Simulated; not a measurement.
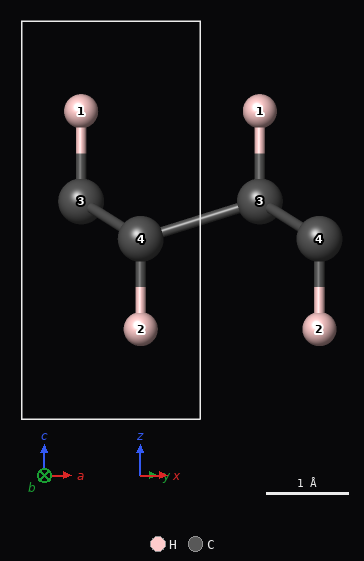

A scan of crystalline HC (P-3m1): the ratio of the cell's length along z to its lengths across, counted as 1 for the reference, is changed at fixed volume (a c/a path), with the atoms kept at their fractional coordinates. x, y and z are the Cartesian axes of the input. The picture shows the reference cell. The picture is a ball-and-stick view of the cell of the calculation, repeated 2 × 2 × 1 with one cell outlined, seen along the b axis.

Theory: DFT PBE+D3(BJ), scalar-relativistic, plane waves, PAW. Set-up: plane-wave cutoff 420 eV; k-point mesh 12 × 12 × 6; occupations gaussian; smearing width 0.05 eV; no spin polarisation. Energies (free energies at the smearing named) are counted from the cell as listed in its source, which wasn't relaxed.

```
CELL_PARAMETERS angstrom
2.52817 0.00000 0.00000
-1.26408 2.18946 0.00000
0.00000 0.00000 4.87345
ATOMIC_POSITIONS crystal
H 0.33333 0.66667 0.77383
H 0.66667 0.33333 0.22617
C 0.33333 0.66667 0.54708
C 0.66667 0.33333 0.45292
```

Q: What energies does the calculation give (the relative ratio: 0.80, 0.85, 0.92, 0.96, 1.00, 1.05, 1.10, 1.20, 1.30)?

A:
```tsv
axial ratio over its reference value	ΔE (meV/atom)
0.80	365
0.85	192
0.92	50
0.96	12
1.00	0
1.05	16
1.10	63
1.20	229
1.30	467
```

Of the computed points the lowest is at the relative ratio 1.00, 0 meV/atom. The unrelaxed reference is under a pressure of 0.7 GPa. The distortion keeps the space group P-3m1. At the relative ratio 1.30 the cell of the drawing goes a 2.528 → 2.316 Å, b 2.528 → 2.316 Å, c 4.873 → 5.805 Å. The band gap on the mesh, 3.40 eV in the reference, closes at 1.30.

Run times: 9 of the runs behind this (PBE+D3(BJ) single point; inputs of 4 atoms) took 1.6 to 1.7 s of wall time each (median 1.7 s), on one thread (processor not recorded). The program was a development build.
